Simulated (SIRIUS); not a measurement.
**Energy of GaP along an even scaling of the cell**

System: GaP (P6₃mc, 4 atoms in the cell).
Method: Kohn-Sham DFT of a periodic cell, PBEsol, dojo-sr-pbesol-0.4.1-standard, no spin polarisation (SIRIUS 7.12.0).

The 7 runs differ only in the geometry, by an even scaling of the cell at fixed fractional positions. The structure derives from a Materials Project entry.

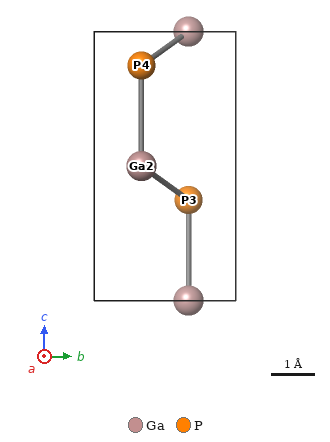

Figure 1. The structure of run 4 (ball-and-stick view of the cell of the calculation, along the a axis; atoms are numbered from 1 in the order of the input). An atom can appear more than once, as a periodic image.

## Input of run 4
```
{
  "control": {
    "processing_unit": "cpu",
    "verbosity": 2,
    "num_bands_to_print": 27,
    "print_forces": true,
    "print_stress": true
  },
  "parameters": {
    "electronic_structure_method": "pseudopotential",
    "xc_functionals": ["XC_GGA_X_PBE_SOL", "XC_GGA_C_PBE_SOL"],
    "gk_cutoff": 9.0,
    "pw_cutoff": 18.0,
    "ngridk": [8, 8, 4],
    "shiftk": [0, 0, 0],
    "smearing": "fermi_dirac",
    "smearing_width": 0.0018374661,
    "num_bands": 27,
    "num_mag_dims": 0,
    "num_dft_iter": 100,
    "energy_tol": 1e-08,
    "density_tol": 1e-06
  },
  "iterative_solver": {
    "type": "davidson",
    "min_tolerance": 1e-10
  },
  "mixer": {
    "type": "anderson",
    "beta": 0.7,
    "max_history": 8
  },
  "settings": {
    "tol_ne": 1e-10,
    "pseudo_grid_cutoff": 6.5
  },
  "unit_cell": {
    "lattice_vectors": [
      [7.259796539697, 0.0, 0.0],
      [-3.629898269848, 6.287168229756, 0.0],
      [0.0, 0.0, 11.967508425379]
    ],
    "atom_coordinate_units": "lattice",
    "atom_types": ["Ga", "P"],
    "atom_files": {
      "Ga": "Ga.json",
      "P": "P.json"
    },
    "atoms": {
      "Ga": [
        [0.3333333333, 0.6666666667, 5.449e-05],
        [0.6666666667, 0.3333333333, 0.50005449]
      ],
      "P": [
        [0.3333333333, 0.6666666667, 0.37394551],
        [0.6666666667, 0.3333333333, 0.87394551]
      ]
    }
  }
}
```

Command:
```bash
upf_to_json Ga.upf
upf_to_json P.upf
OMP_NUM_THREADS=4 sirius.scf --input=sirius.json --output=out.json --task=0
```

Run 5 differs from it as follows:
```diff
-      [7.259796539697, 0.0, 0.0],
-      [-3.629898269848, 6.287168229756, 0.0],
-      [0.0, 0.0, 11.967508425379]
+      [7.307876063674, 0.0, 0.0],
+      [-3.653938031837, 6.328806318936, 0.0],
+      [0.0, 0.0, 12.046765757773]
```

## Results, with one run withheld

```tsv
run	volume per atom (Å³)	free energy per atom, from the lowest run given (meV)	pressure (GPa)	gap on the mesh (eV)
1	19.022	17.03	5.31	1.32
2	19.427	6.36	3.14	1.35
3	19.831	0.86	1.21	1.32
4	20.236	0.00	−0.53	1.27
5	20.641	?	?	?
6	21.046	10.31	−3.48	1.17
7	21.450	20.66	−4.73	1.13
```

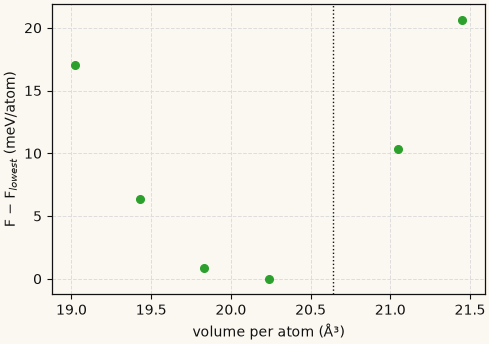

Figure 2. Free energy per atom of the runs given; the dotted line marks run 5.

What should run 5 give?

A cubic polynomial in V^(−2/3) (the Birch–Murnaghan form), fitted to the 6 runs given, misses them by at most 0.01 meV per atom. With x = V^(−2/3) − 0.13510 Å⁻², it reads F = −0.19302 − 147.11 x + 6.5184e+05 x² + 9.5732e+05 x³ (meV per atom). At run 5 it gives 3.29 meV per atom, and the run itself gives 3.30. The slope of the fit gives a pressure −dF/dV of −2.07 GPa there, and the run prints −2.09 GPa. The fit has its minimum at 20.113 Å³ per atom, where V d²F/dV² gives 84.4 GPa. Cell shape and fractional positions are held, so this is the stiffness under even scaling; the relaxed bulk modulus wasn't computed. The gap on the mesh lies between 1.13 eV (run 7) and 1.35 eV (run 2); run 5 has 1.22 eV. These are gaps of this functional on this mesh, which can miss the band edges; they aren't the measured gap.

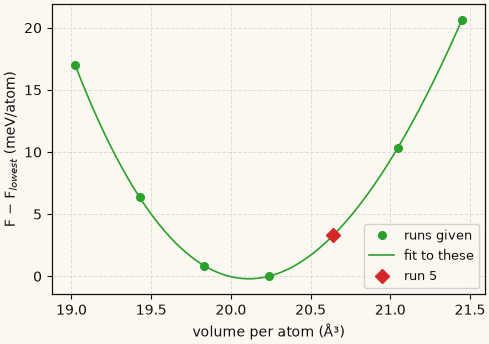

Figure 3. The fit and the withheld run.

## Some lines of the output (run 5)
```
[...]
[find] Efermi                         :       0.29362600
[find] Total energy                   :    -166.60277006 (Ha),    -333.20554012 (Ry)
[find] Free energy (E-TS)             :    -166.60277006 (Ha),    -333.20554013 (Ry)
[find] band gap (eV)                  :       1.22155372
[find] Efermi                         :       0.29362507
[find] Total energy                   :    -166.60277007 (Ha),    -333.20554013 (Ry)
[find] Free energy (E-TS)             :    -166.60277007 (Ha),    -333.20554014 (Ry)
[find] band gap (eV)                  :       1.22153567
[find] Efermi                         :       0.29362529
[find] band gap (eV)                  :       1.22153320
[find] Efermi                         :       0.29362520
[find] Total energy                   :    -166.60277007 (Ha),    -333.20554014 (Ry)
[find] band gap (eV)                  :       1.22153042
[find] Efermi                         :       0.29362525
```

Cost: 7 timed runs behind this (PBEsol single point; inputs of 4 atoms) took 23 to 32 s of wall time each (median 29 s), on 4 threads of AMD EPYC 9R45 (Zen 5). The hosts were shared with other jobs, which can slow a run.
